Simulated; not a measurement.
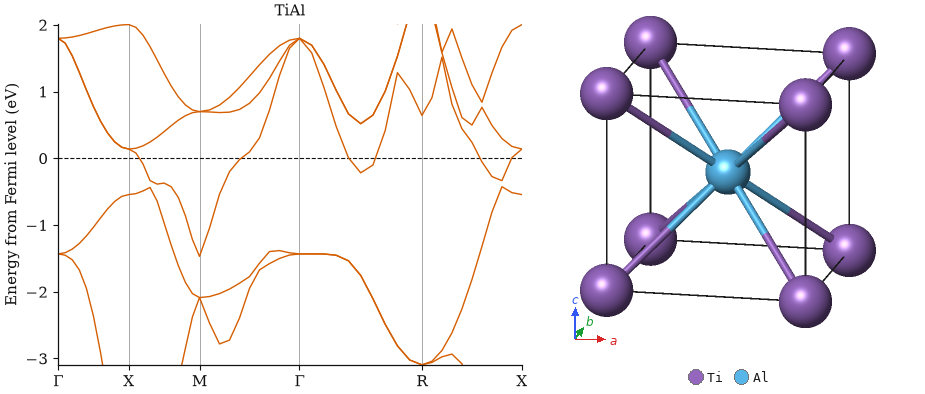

Band structure, beside the structure. Energies are counted from the Fermi level.

Input of the run:

```yaml
crystal:
  lattice:
    - [3.179064, 0.0, 0.0]
    - [0.0, 3.179064, 0.0]
    - [0.0, 0.0, 3.179064]
  atoms:
    - { symbol: Ti, position: [0.0, 0.0, 0.0] }
    - { symbol: Al, position: [0.5, 0.5, 0.5] }
kpoints:
  mp_grid: { grid: [8, 8, 8] }
  band_path:
    path:
      - [0.0, 0.0, 0.0]
      - [0.0, 0.5, 0.0]
      - [0.5, 0.5, 0.0]
      - [0.0, 0.0, 0.0]
      - [0.5, 0.5, 0.5]
      - [0.0, 0.5, 0.0]
    npoints: 10
scf:
  occupations: { method: fermi_dirac, width: 0.05 }
hamiltonian:
  xc: pbesol
  pseudopotentials: { kind: all_electron, lapw: { basis_error: 0.001 } }
output:
  forces: true
  stress: true
  eigenvalues: true
```

System: CsCl-type TiAl, space group Pm-3m, 2 atoms in the cell.

Computed with an electronic-structure code: PBEsol, all-electron LAPW, no spin polarisation, no spin-orbit coupling, 8×8×8 k mesh, Fermi-Dirac smearing of 0.05 eV.

Metal, semiconductor or insulator?

Answer. A metal: 1 band crosses the Fermi level along this path.

On which lines of the path do bands cross the Fermi level?

Answer. Bands cross the Fermi level on X–M, M–Γ, Γ–R and R–X, and not on Γ–X.

The usual form of TiAl is tetragonal (L1₀). Bands are joined in order of energy, so crossings between the computed points show as kinks or gaps.

Run time: the PBEsol band structure behind this (2 atoms in its input) took 6.4 s (wall time) on one thread of Arm Neoverse V2, with a peak memory of 0.26 GiB. Launch command: `dft run input.yaml --threads 1 --pin off --max-ram 3072MiB --backend cpu --events-out ev --progress --plain --runs-dir out`. The host was shared, so the time is rough. The program was a development build.
